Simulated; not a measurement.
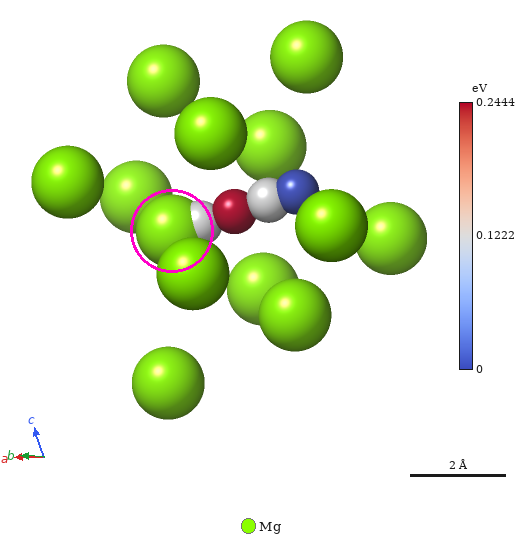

A nudged-elastic-band calculation for a defect cell of composition Mg with a Mg vacancy (23 atoms in the cell). Images are numbered from 0 (start) to 4 (end). The start is drawn whole; smaller spheres mark the moving atoms (Mg) in the later images, joined by lines and coloured by the energy of the image relative to the start. A spheres-only model of the atoms within 4.4 Å of the middle of the path, seen from a free direction. The moving atom is ringed, with any periodic copies.

The calculation used an electronic-structure code, DFT PBE, scalar-relativistic, plane waves, PAW. Settings: plane-wave cutoff 420 eV; k-point mesh 4 × 4 × 4; Gaussian smearing 0.1 eV; 3 movable images; no climbing image; force threshold 0.05 eV/Å; iteration limit 5.

Question: What moves, how far, and at what cost in energy?

Answer: It is a vacancy jump: a nearby atom moves into the empty site and leaves its own site empty. A Mg atom travels furthest, 2.85 Å from end to end, along [−3 0 1], on a straight line. At the highest image its nearest neighbour (Mg) is 3.02 Å away, against 3.15 Å at the start, and the surrounding atoms stand up to 0.13 Å off the mean of their end positions. The two ends have the same energy, and the highest point, image 2, lies 0.244 eV above the start. The band converged in 3 iterations. The largest component of the band force went from 0.42 to 0.026 eV/Å. No image climbed, so unless symmetry puts the highest image on the saddle point, the true maximum along this path can be higher.

Time and hardware: the PBE path search behind this (23 atoms in its input) took 7 min on 4 threads of Intel Xeon Platinum 8559C (Emerald Rapids), with a peak memory of 6.6 GiB. Launch command: `dft run input.yaml --threads 4 --pin off --max-ram 9216MiB --backend cpu --events-out ev --progress --plain --runs-dir out`. The host was shared, and the program was a development build.
